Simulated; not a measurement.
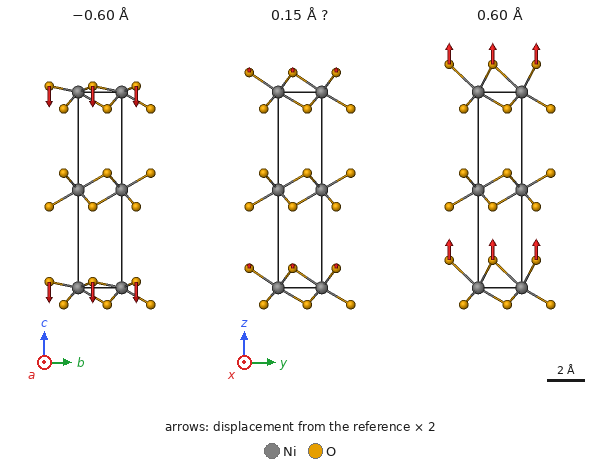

Energy scan for solid NiO₂ (P6_3/mmc), in which an O atom (one in each cell of 6 atoms) is moved along Cartesian [0 0 1], all else fixed. Style: ball-and-stick. Shown: the cell of the calculation, along the a axis. Red arrows: displacements from the reference.

Theory: DFT PBEsol, scalar-relativistic, plane waves, PAW. Set-up: plane-wave cutoff 420 eV; k-point mesh 12 × 12 × 4; occupations gaussian; smearing width 0.05 eV; no spin polarisation. Energies (free energies at the smearing named) are counted from the relaxed crystal.

| displacement (Å) | ΔE (eV/cell) |
| --- | --- |
| −0.60 | 3.26 |
| −0.30 | 0.88 |
| 0.00 | 0.00 |
| 0.15 | ? |
| 0.45 | 1.30 |
| 0.60 | 2.03 |

**One row is withheld. What is its energy?**

A straight line between the two neighbours gives 0.43 eV/cell. A cubic through the four nearest rows (−0.30, 0.00, 0.45, 0.60) gives, with Lagrange weights, (−0.1000)(0.88) + (0.7500)(0.00) + (0.6000)(1.30) + (−0.2500)(2.03) = 0.18 eV/cell. The calculation gives 0.18 eV/cell, so the cubic is right to the digits shown and the straight line 0.25 eV/cell too high, as the curve bends upwards here.

The whole profile:

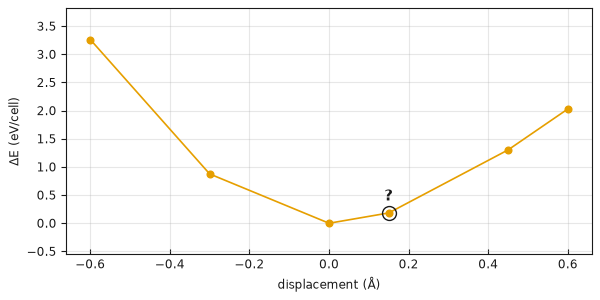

Limits of the set-up: layers or molecules are held without a dispersion correction, so any spacing between them is unreliable.

Cost: 6 of the runs behind this (PBEsol single point; inputs of 6 atoms) took 29 to 67 s of wall time each (median 52 s), on one thread of Intel Xeon at 2.5 GHz (Skylake/Cascade Lake). Launch command: `dft run input.yaml --threads 1 --pin off --max-ram 2560MiB --backend cpu --events-out ev --progress --plain --runs-dir out`. The hosts were shared, so the times are rough. The program was a development build.
